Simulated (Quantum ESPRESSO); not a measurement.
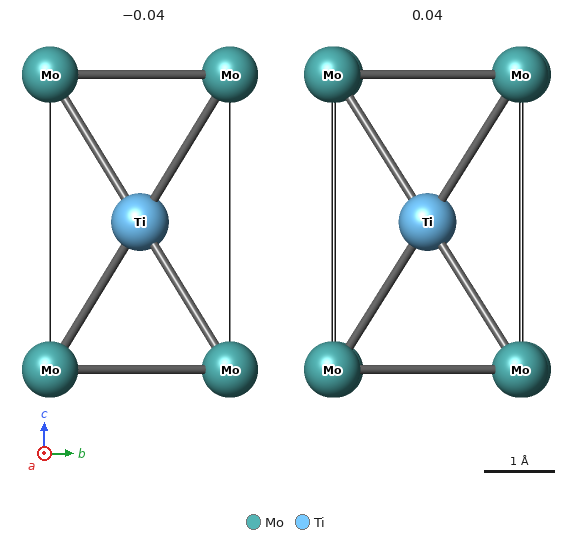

A crystal of TiMo (set up in P2/m), held at several strains, with the atoms relaxed (per unit of the tabulated number the cell is strained by 0.5 roughly along [1 3 0], −0.5 roughly along [−3 −1 0]). The picture shows the first and the last member. A ball-and-stick model of the cell of the calculation, seen along the a axis.

Computed with Quantum ESPRESSO 7.5: PBEsol, GBRV 1.5 PBEsol. Settings: plane-wave cutoff 612.3 eV; k-point mesh 8 × 8 × 5; occupations fermi-dirac; smearing width 0.05 eV; no spin polarisation.

| strain | energy (meV/atom) |
| --- | --- |
| −0.04 | 3.79 |
| −0.02 | 0.95 |
| −0.01 | 0.23 |
| 0 | 0.00 |
| 0.01 | ? |
| 0.02 | 0.95 |
| 0.04 | 3.79 |

One row is withheld. What does the calculation give there?

A parabola through three neighbouring rows (−0.01, 0, 0.02) gives, with Lagrange weights, (−0.3333)(0.23) + (1.0000)(0.00) + (0.3333)(0.95) = 0.24 meV/atom. The calculation gives 0.23 meV/atom. The estimate is 0.01 meV/atom too high. From the first member to the last: Ti–Ti 2.795 → 2.901 Å, Mo–Mo 2.795 → 2.901 Å, Mo–Mo 2.901 → 2.795 Å.

The whole series:

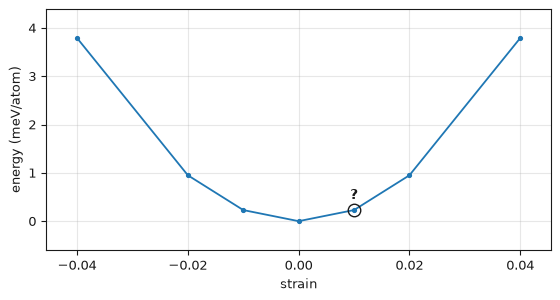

Timing: 7 timed runs behind this (PBEsol relaxation; inputs of 2 atoms) took 28 to 41 s of wall time each (median 41 s), on 2 MPI ranks of Intel Xeon Platinum 8259CL (Skylake/Cascade Lake). Launch command: `OMP_NUM_THREADS=1 mpirun -n 2 pw.x -nk 2 -in pw.in > pw.out`. The hosts were shared, so the times are rough.
